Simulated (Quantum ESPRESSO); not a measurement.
Band-structure run of BaTiO₃ (part 3 of 3)

The same run, continued: BaTiO₃ (5 atoms in the cell); Kohn-Sham DFT of a periodic cell, r2SCAN, SG15 PBE 1.2, no spin polarisation (Quantum ESPRESSO 7.5); cutoff 1197.3 eV, 5×5×5 k-mesh, fermi-dirac of 0.05 eV. The structure derives from an entry of the Crystallography Open Database.

Geometry of the input (Å; fractional positions):
```
2.8274  1.6324  2.3184
-2.8274  1.6324  2.3184
0.0000  -3.2648  2.3184
Ba 0.0000  0.0000  0.0000
Ti 0.4845  0.4845  0.4845
O  0.5086  0.0175  0.5086
O  0.0175  0.5086  0.5086
O  0.5086  0.5086  0.0175
```

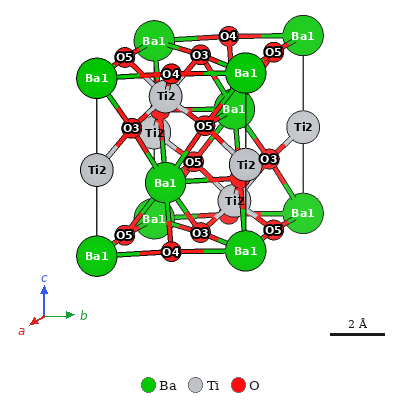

The structure (ball-and-stick view of the cell 3 times as large as that of the calculation, set on its symmetry axes, seen slightly off an axis; atoms are numbered from 1 in the order of the input). An atom can appear more than once, as a periodic image.

## Log, continued
```
   -48.9723 -24.0472 -24.0157 -24.0131 -15.3663  -7.8821  -7.3064  -7.2318
    -0.2646  -0.1558   0.1938   6.0093   6.6550   7.0490   7.1897   7.6066
     8.0035   9.0654   9.2113   9.2844  13.6819  14.2473  14.3875  16.3180
    17.3437  18.2472  18.6418  19.2874

          k = 0.2995 0.3458-0.2435 (  6054 PWs)   bands (ev):

   -48.9723 -24.0472 -24.0157 -24.0131 -15.3663  -7.8821  -7.3064  -7.2318
    -0.2646  -0.1558   0.1938   6.0093   6.6550   7.0490   7.1897   7.6066
     8.0035   9.0654   9.2113   9.2844  13.6819  14.2473  14.3875  16.3180
    17.3437  18.2472  18.6418  19.2874

          k = 0.2995 0.1729-0.1217 (  6032 PWs)   bands (ev):

   -48.9729 -24.0176 -24.0156 -24.0140 -15.4217  -7.9195  -7.3438  -7.3411
    -0.1873  -0.1857   0.2941   6.5199   7.0295   7.1706   7.7556   7.7734
     8.0273   9.0811   9.3055   9.3389  13.4910  13.7271  13.7565  16.3286
    16.3781  17.4382  17.4459  18.9169

          k = 0.2995 0.1729 0.2435 (  6026 PWs)   bands (ev):

   -48.9731 -24.0492 -23.9958 -23.9956 -15.4217  -8.1956  -7.3671  -7.1403
     0.0364   0.0407   0.2162   6.1137   7.2825   7.2948   7.9274   7.9488
     8.3353   8.3940   9.0515   9.1476  13.0024  14.1333  14.2378  14.9905
    16.6552  17.5049  17.9331  19.0393

          k = 0.2995-0.0000 0.3652 (  6050 PWs)   bands (ev):

   -48.9727 -24.0481 -24.0151 -23.9950 -15.3934  -8.0420  -7.3386  -7.2035
    -0.0795   0.0999   0.1189   6.0610   6.8766   7.0802   7.3058   7.8054
     8.3573   8.7219   9.0025   9.3079  13.4309  14.1784  14.2873  15.4645
    17.1945  17.8688  18.6355  19.5547

          k = 0.2995-0.1729 0.4869 (  6046 PWs)   bands (ev):

   -48.9721 -24.0464 -24.0463 -23.9939 -15.3462  -7.7968  -7.3107  -7.2748
    -0.1886  -0.1023   0.2248   5.8590   6.1763   6.3358   7.3198   7.3962
     8.3637   8.8502   9.0801   9.7825  14.1909  14.2489  14.5926  15.6235
    18.2002  18.4967  18.9002  20.3438

          k = 0.2995 0.5187 0.0000 (  6042 PWs)   bands (ev):

   -48.9721 -24.0472 -24.0455 -23.9939 -15.3459  -7.7978  -7.3175  -7.2682
    -0.1931  -0.0933   0.2247   5.8372   6.0844   6.4538   7.2920   7.4262
     8.3632   8.8912   9.0304   9.7852  14.1748  14.2475  14.5983  15.6187
    18.1690  18.5280  18.9161  20.3435

          k = 0.2995 0.3458 0.1217 (  6047 PWs)   bands (ev):

   -48.9727 -24.0482 -24.0151 -23.9950 -15.3929  -8.0435  -7.3395  -7.2030
    -0.0849   0.1027   0.1285   6.0382   6.7687   7.2160   7.3005   7.8167
     8.3867   8.6795   8.9886   9.3308  13.4169  14.1573  14.2903  15.4607
    17.2037  17.8614  18.6351  19.5650

          k = 0.1497 0.2593 0.3652 (  6050 PWs)   bands (ev):

   -48.9727 -24.0481 -24.0151 -23.9950 -15.3934  -8.0420  -7.3386  -7.2035
    -0.0795   0.0999   0.1189   6.0610   6.8766   7.0802   7.3058   7.8054
     8.3573   8.7219   9.0025   9.3079  13.4309  14.1784  14.2873  15.4645
    17.1945  17.8688  18.6355  19.5554

          k = 0.1497 0.0864 0.4869 (  6056 PWs)   bands (ev):

   -48.9723 -24.0471 -24.0144 -24.0143 -15.3669  -7.8843  -7.3039  -7.2288
    -0.2658  -0.1529   0.1795   6.0345   6.7370   7.0849   7.1485   7.6028
     7.9703   8.9367   9.2439   9.2452  13.8139  14.3081  14.3364  16.2669
    17.3645  18.2678  18.6676  19.4078

          k = 0.1497-0.0864 0.6087 (  6036 PWs)   bands (ev):

   -48.9718 -24.0456 -24.0453 -24.0132 -15.3228  -7.6276  -7.2679  -7.2439
    -0.3916  -0.3872  -0.0405   5.8653   6.3312   6.6184   7.2122   7.4915
     7.6885   9.1238   9.3142   9.7753  14.3819  14.4440  14.6655  16.6241
    18.1221  18.5432  18.9640  19.3299

          k = 0.1497 0.6051 0.1217 (  6023 PWs)   bands (ev):

   -48.9718 -24.0464 -24.0446 -24.0131 -15.3224  -7.6256  -7.2746  -7.2412
    -0.3996  -0.3797  -0.0330   5.8308   6.2955   6.6587   7.1840   7.5313
     7.7022   9.1661   9.3000   9.7750  14.3311  14.4342  14.6776  16.6301
    18.0900  18.5363  18.9838  19.2802

          k = 0.1497 0.4322 0.2435 (  6054 PWs)   bands (ev):

   -48.9723 -24.0472 -24.0157 -24.0131 -15.3663  -7.8821  -7.3064  -7.2318
    -0.2646  -0.1558   0.1938   6.0093   6.6550   7.0490   7.1897   7.6066
     8.0035   9.0654   9.2113   9.2844  13.6819  14.2473  14.3875  16.3180
    17.3437  18.2472  18.6418  19.2874

          k = 0.0000 0.3458 0.4869 (  6046 PWs)   bands (ev):

   -48.9721 -24.0464 -24.0463 -23.9939 -15.3462  -7.7968  -7.3107  -7.2748
    -0.1886  -0.1023   0.2248   5.8590   6.1763   6.3358   7.3198   7.3962
     8.3637   8.8502   9.0801   9.7825  14.1909  14.2489  14.5926  15.6235
    18.2002  18.4967  18.9002  20.3464

          k = 0.0000 0.1729 0.6087 (  6036 PWs)   bands (ev):

   -48.9718 -24.0456 -24.0453 -24.0132 -15.3228  -7.6276  -7.2679  -7.2439
    -0.3916  -0.3872  -0.0405   5.8653   6.3312   6.6184   7.2122   7.4915
     7.6885   9.1238   9.3142   9.7753  14.3819  14.4440  14.6655  16.6241
    18.1221  18.5432  18.9640  19.3301

          k = 0.0000-0.0000 0.7304 (  6022 PWs)   bands (ev):

   -48.9712 -24.0442 -24.0442 -24.0437 -15.2841  -7.3387  -7.1960  -7.1960
    -0.7019  -0.7019  -0.5126   5.7317   6.3352   6.3352   7.2958   7.5700
     7.5700   9.6900   9.6900   9.8350  14.7040  14.8309  14.8309  17.5872
    17.5872  18.0237  18.6691  18.6691

          k = 0.0000 0.6916 0.2435 (  6025 PWs)   bands (ev):

   -48.9712 -24.0452 -24.0442 -24.0427 -15.2839  -7.3311  -7.2048  -7.1961
    -0.7026  -0.7013  -0.5090   5.6956   6.3377   6.3607   7.2610   7.5678
     7.6152   9.6998   9.7127   9.8197  14.6667  14.8389  14.8417  17.5015
    17.5588  18.1368  18.6062  18.7008

          k = 0.0000 0.5187 0.3652 (  6027 PWs)   bands (ev):

   -48.9718 -24.0456 -24.0454 -24.0131 -15.3225  -7.6225  -7.2680  -7.2509
    -0.3960  -0.3905  -0.0247   5.8386   6.3368   6.5780   7.1737   7.4850
     7.7755   9.1926   9.3121   9.7712  14.2771  14.4538  14.6828  16.6489
    18.0796  18.4739  18.9599  19.3682

          k = 0.5989 0.0000-0.0000 (  6042 PWs)   bands (ev):

   -48.9721 -24.0472 -24.0455 -23.9939 -15.3459  -7.7978  -7.3175  -7.2682
    -0.1931  -0.0933   0.2247   5.8372   6.0844   6.4538   7.2920   7.4262
     8.3632   8.8912   9.0304   9.7852  14.1748  14.2475  14.5983  15.6187
    18.1690  18.5280  18.9161  20.3432

          k = 0.5989-0.1729 0.1217 (  6023 PWs)   bands (ev):

   -48.9718 -24.0464 -24.0446 -24.0131 -15.3224  -7.6256  -7.2746  -7.2412
    -0.3996  -0.3797  -0.0330   5.8308   6.2955   6.6587   7.1840   7.5313
     7.7022   9.1661   9.3000   9.7750  14.3311  14.4342  14.6776  16.6301
    18.0899  18.5363  18.9838  19.2799

          k = 0.5989-0.3458 0.2435 (  6025 PWs)   bands (ev):

   -48.9712 -24.0452 -24.0442 -24.0427 -15.2839  -7.3311  -7.2048  -7.1961
    -0.7026  -0.7013  -0.5090   5.6956   6.3377   6.3607   7.2610   7.5678
     7.6152   9.6998   9.7127   9.8197  14.6667  14.8389  14.8417  17.5015
    17.5588  18.1368  18.6062  18.7008

          k = 0.5989 0.3458-0.2435 (  6025 PWs)   bands (ev):

   -48.9712 -24.0452 -24.0442 -24.0427 -15.2839  -7.3311  -7.2048  -7.1961
    -0.7026  -0.7013  -0.5090   5.6956   6.3377   6.3607   7.2610   7.5678
     7.6152   9.6998   9.7127   9.8197  14.6667  14.8389  14.8417  17.5015
    17.5588  18.1368  18.6062  18.7008

          k = 0.5989 0.1729-0.1217 (  6023 PWs)   bands (ev):

   -48.9718 -24.0464 -24.0446 -24.0131 -15.3224  -7.6256  -7.2746  -7.2412
    -0.3996  -0.3797  -0.0330   5.8308   6.2955   6.6587   7.1840   7.5313
     7.7022   9.1661   9.3000   9.7750  14.3311  14.4342  14.6776  16.6301
    18.0899  18.5363  18.9838  19.2799

          k = 0.4492 0.0864 0.1217 (  6047 PWs)   bands (ev):

   -48.9727 -24.0482 -24.0151 -23.9950 -15.3929  -8.0435  -7.3395  -7.2030
    -0.0849   0.1027   0.1285   6.0382   6.7687   7.2160   7.3005   7.8167
     8.3867   8.6795   8.9886   9.3308  13.4169  14.1573  14.2903  15.4607
    17.2037  17.8614  18.6351  19.5651

          k = 0.4492-0.0864 0.2435 (  6054 PWs)   bands (ev):

   -48.9723 -24.0472 -24.0157 -24.0131 -15.3663  -7.8821  -7.3064  -7.2318
    -0.2646  -0.1558   0.1938   6.0093   6.6550   7.0490   7.1897   7.6066
     8.0035   9.0654   9.2113   9.2844  13.6819  14.2473  14.3875  16.3180
    17.3437  18.2472  18.6418  19.2875

          k = 0.4492-0.2593 0.3652 (  6027 PWs)   bands (ev):

   -48.9718 -24.0456 -24.0454 -24.0131 -15.3225  -7.6225  -7.2680  -7.2509
    -0.3960  -0.3905  -0.0247   5.8386   6.3368   6.5780   7.1737   7.4850
     7.7755   9.1926   9.3121   9.7712  14.2771  14.4538  14.6828  16.6489
    18.0796  18.4739  18.9599  19.3681

          k = 0.4492 0.4322-0.1217 (  6023 PWs)   bands (ev):

   -48.9718 -24.0464 -24.0446 -24.0131 -15.3224  -7.6256  -7.2746  -7.2412
    -0.3996  -0.3797  -0.0330   5.8308   6.2955   6.6587   7.1840   7.5313
     7.7022   9.1661   9.3000   9.7750  14.3311  14.4342  14.6776  16.6301
    18.0900  18.5363  18.9838  19.2800

          k = 0.4492 0.2593 0.0000 (  6046 PWs)   bands (ev):

   -48.9723 -24.0472 -24.0144 -24.0143 -15.3663  -7.8862  -7.3040  -7.2298
    -0.2643  -0.1555   0.1916   5.9932   6.6346   7.0996   7.2980   7.5854
     7.9683   8.9449   9.2301   9.2695  13.7991  14.2569  14.3397  16.2736
    17.3771  18.2546  18.6495  19.4048

     the Fermi energy is    10.9576 ev

!    total energy              =    -263.54262418 Ry
     estimated scf accuracy    <          3.3E-09 Ry
     smearing contrib. (-TS)   =      -0.00000000 Ry
     internal energy E=F+TS    =    -263.54262418 Ry

     The total energy is F=E-TS. E is the sum of the following terms:
     one-electron contribution =     -73.38907056 Ry
     hartree contribution      =      59.61815699 Ry
     xc contribution           =     -43.29831314 Ry
     ewald contribution        =    -206.47339746 Ry

     convergence has been achieved in  15 iterations

     Forces acting on atoms (cartesian axes, Ry/au):

     atom    1 type  1   force =    -0.00000012    0.00000012   -0.00129467
     atom    2 type  2   force =     0.00000001    0.00000024    0.01252541
     atom    3 type  3   force =     0.00431828   -0.00249211   -0.00374361
     atom    4 type  3   force =    -0.00431709   -0.00249362   -0.00374324
     atom    5 type  3   force =    -0.00000108    0.00498536   -0.00374389

     Total force =     0.016588     Total SCF correction =     0.000007

     Computing stress (Cartesian axis) and pressure

          total   stress  (Ry/bohr**3)                   (kbar)     P=       15.69
   0.00010876  -0.00000000  -0.00000000           16.00       -0.00       -0.00
  -0.00000000   0.00010876   0.00000000           -0.00       16.00        0.00
  -0.00000000   0.00000000   0.00010243           -0.00        0.00       15.07

=------------------------------------------------------------------------------=
   JOB DONE.
=------------------------------------------------------------------------------=
```

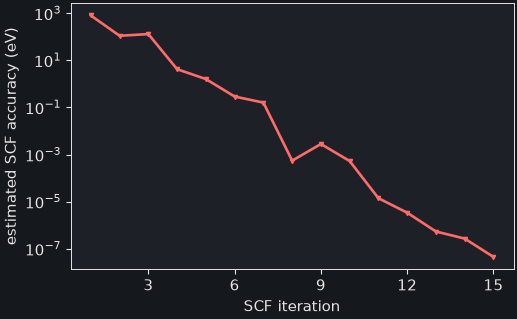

Convergence of the self-consistent field: estimated SCF accuracy against the iteration. The field takes 15 iterations in all.

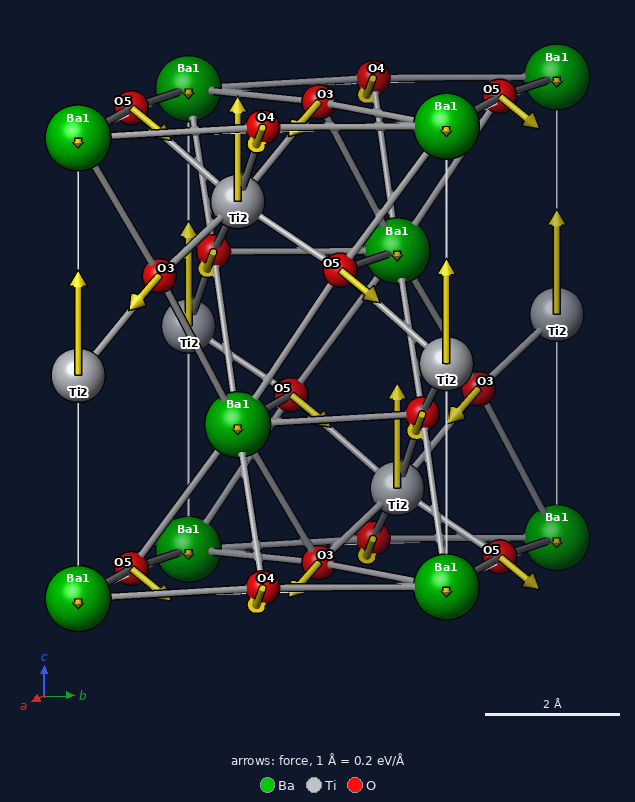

Forces on the atoms as yellow arrows (ball-and-stick view of the cell 3 times as large as that of the calculation, set on its symmetry axes, seen slightly off an axis; atoms are numbered from 1 in the order of the input). The largest act on Ti2 (0.32 eV/Å); all 3 O atoms (0.16 eV/Å). The geometry is not a stationary point of this energy.

## Key numbers

| quantity | value |
| --- | --- |
| outcome | converged |
| space group (tolerance 0.01 Å) | R3m (160) |
| electrons treated | 40 |
| free energy | −3585.6801 eV |
| Fermi energy | 10.958 eV |
| gap on the k-point mesh | 3.03 eV |
| gap on the band path | 2.91 eV |
| pressure | 1.57 GPa |
| largest force (length of the vector) | 0.322 eV/Å |
| hardware | 2 threads of Arm Neoverse V1, 24 GiB of memory available, shared host |
| wall time | 12 min (CPU time 24 min) |
| peak memory | 0.4 GiB |

Further notes kept with the run: potentials made for another functional. Points of doubt noted for this run: potentials made for another functional.
